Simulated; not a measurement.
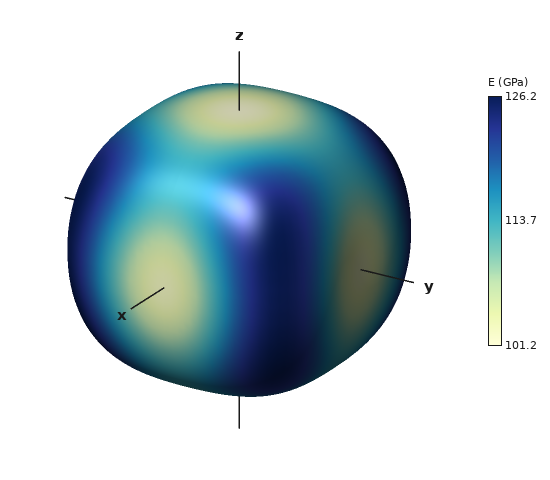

Calculation: elastic stress-strain coefficients at zero temperature from small strains of the given cell, Voigt order xx yy zz yz xz xy, Cartesian axes of the cell vectors; plane waves with PAW datasets, Γ-centred k mesh. Level: LDA, no spin polarisation.

- wave cutoff: 420 eV
- k mesh: 16×16×16
- occupations: Fermi–Dirac
- smearing width: 0.15 eV
- ions: relaxed
- strain amplitude: 0.005

Structure:
```
CELL_PARAMETERS angstrom
-2.54375 2.54375 1.38633
2.54375 -2.54375 1.38633
2.54375 2.54375 -1.38633
ATOMIC_POSITIONS crystal
Ge 0.25000 0.75000 0.50000
Ge 0.50000 0.50000 0.00000
```

Figure. Young's modulus as a surface whose radius and colour give its value in each direction for Ge, space group I4_1/amd (No. 141).

Over all directions E runs from 101 to 126 GPa, a ratio of 1.25. E is 103 GPa along x, 103 GPa along y and 101 GPa along z, and 124 GPa along the body diagonal x + y + z. The Hill averages are K = 82 GPa and G = 46 GPa, Poisson's ratio 0.27; K/G = 1.81.

Limits of the calculation: metal sensitive to the k mesh.

Time and hardware: the LDA elastic-constant run behind this (2 atoms in its input) took 12 min of wall time on one thread of Intel Xeon Platinum 8488C (Sapphire Rapids), with a peak memory of 0.93 GiB. The host was shared, so the time is rough. The program was a development build.
